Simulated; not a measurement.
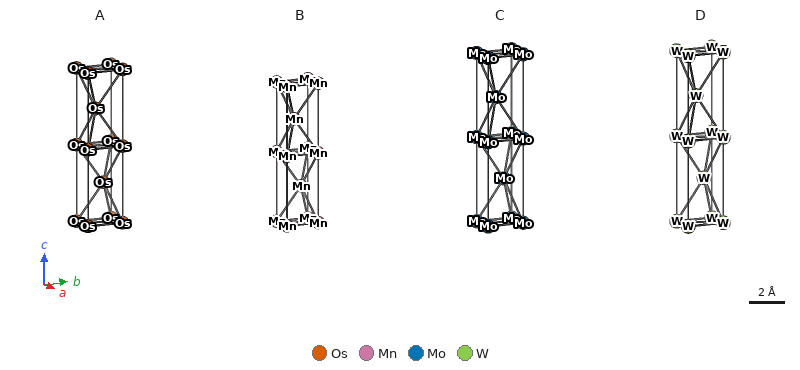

One structure type (space group P6_3/mmc for the parent) with different elements on its sites, each relaxed in cell and atoms to zero pressure (within 0.1 GPa). A ball-and-stick model of the cell of the calculation, seen slightly off an axis.

These are results of an electronic-structure code, DFT PBE, scalar-relativistic, plane waves, PAW, not measurements. Set-up: plane-wave cutoff 420 eV; occupations gaussian; smearing width 0.1 eV; no spin polarisation. The k-mesh is chosen for each cell (18×18×6, 18×18×4).

Give the formulas, and rank the crystals by volume per atom, smallest first.

Answer. B = Mn (10.7 Å³), A = Os (14.3 Å³), C = Mo (16.1 Å³), D = W (16.5 Å³).

Timing: 4 of the runs behind this (PBE cell relaxation; inputs of 4 atoms) needed 45 s to 2.6 min of wall time each, on one thread of Arm Neoverse V1. The hosts were shared, so the times are rough. The program was a development build.
